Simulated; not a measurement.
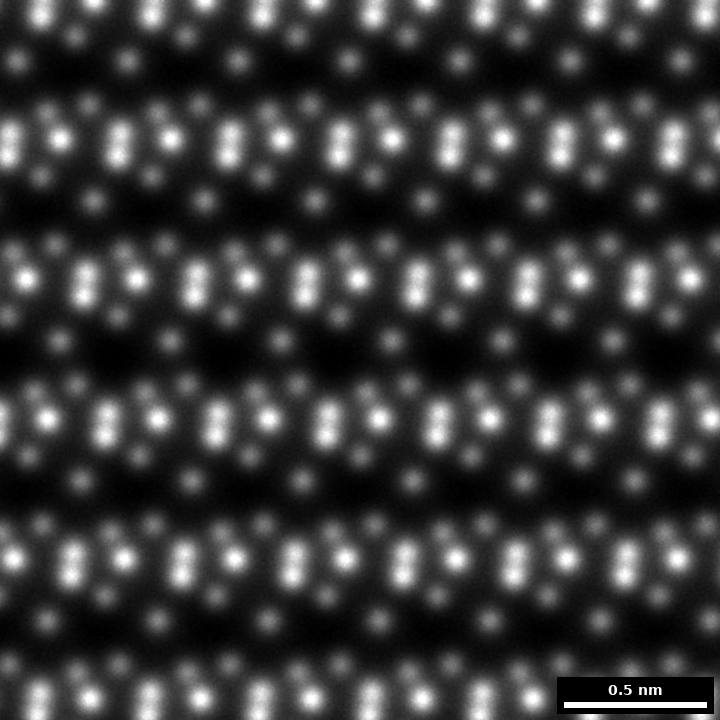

Integrated-DPC-like image of Na$_{3}$SO$_{4}$F (R3m, No. 160) along [100]. Simulated as the projected potential of neutral atoms (B = 0.8 Å²) blurred by a 0.50 Å probe, the thin-sample limit of integrated differential phase contrast. Shot noise was added.

One planar defect was built into the perfect crystal by geometry alone, without relaxation. Host structure: the end point of a relaxation (final pressure about 20 GPa) with the program, DFT, PAW plane waves, pbe.

> Where does the periodic pattern break, and how?

A planar fault (a stacking fault or antiphase boundary) runs horizontally about 13 Å below the top edge. The part above it is shifted along the boundary by 1/2 of the 3.92 Å repeat of the rows (2.0 Å to the right, the same as to the left); both parts keep the same orientation.

Timing: the run behind this (9 atoms in its input) needed 7.3 min (wall time) on 2 threads (processor not recorded). The program was a development build.
